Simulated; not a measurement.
The structure in question:

```
CELL_PARAMETERS angstrom
7.39100 0.00000 0.00000
0.00000 7.39100 0.00000
0.00000 0.00000 7.39100
ATOMIC_POSITIONS crystal
K 0.25000 0.75000 0.75000
K 0.25000 0.25000 0.75000
S 0.00000 0.00000 0.00000
K 0.25000 0.25000 0.25000
K 0.25000 0.75000 0.25000
S 0.00000 0.50000 0.50000
K 0.75000 0.75000 0.25000
K 0.75000 0.25000 0.25000
S 0.50000 0.00000 0.50000
K 0.75000 0.25000 0.75000
K 0.75000 0.75000 0.75000
S 0.50000 0.50000 0.00000
```

Q: Interpret the file: composition, symmetry and coordination.

A: This is K$_{2}$S. The structure has Fm-3m (No. 225) symmetry and a face-centred cubic lattice. The structure is of the kind named antifluorite. With Z = 4, the cell contains 8 K, 4 S. The polyhedra are KS4 tetrahedra; they share corners and edges. K is surrounded by four S in a tetrahedral arrangement at 3.20 Å. Each S atom is coordinated by eight K in a cubic arrangement at 3.20 Å. The bonds build a three-dimensional framework.

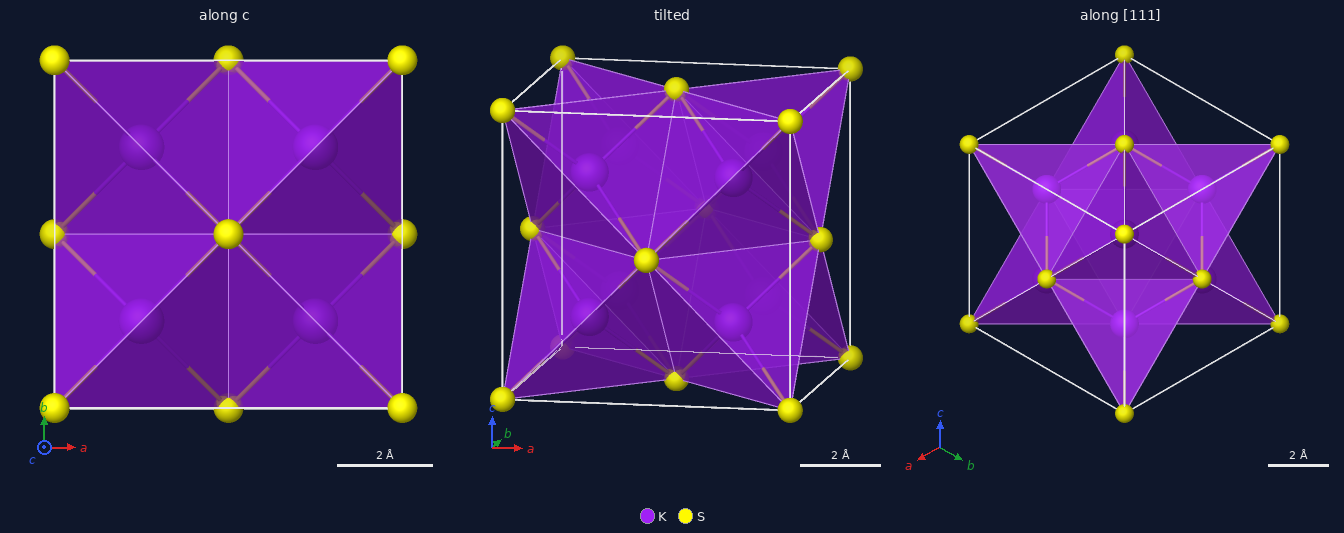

The image is a polyhedral drawing of a crystal, viewed along the c axis, slightly off an axis and along [111]. Atoms at the boundary of the conventional unit cell (the box) are drawn once for each face, edge or corner they touch.

The structure was taken from a structure as deposited in the Crystallography Open Database. Earlier steps of the study may have refined or changed the cell and positions. The program was used for an electronic-structure calculation on it.

Cost: the run behind this (3 atoms in its input) took 7.8 s of wall time on one thread (processor not recorded). The program was a development build.
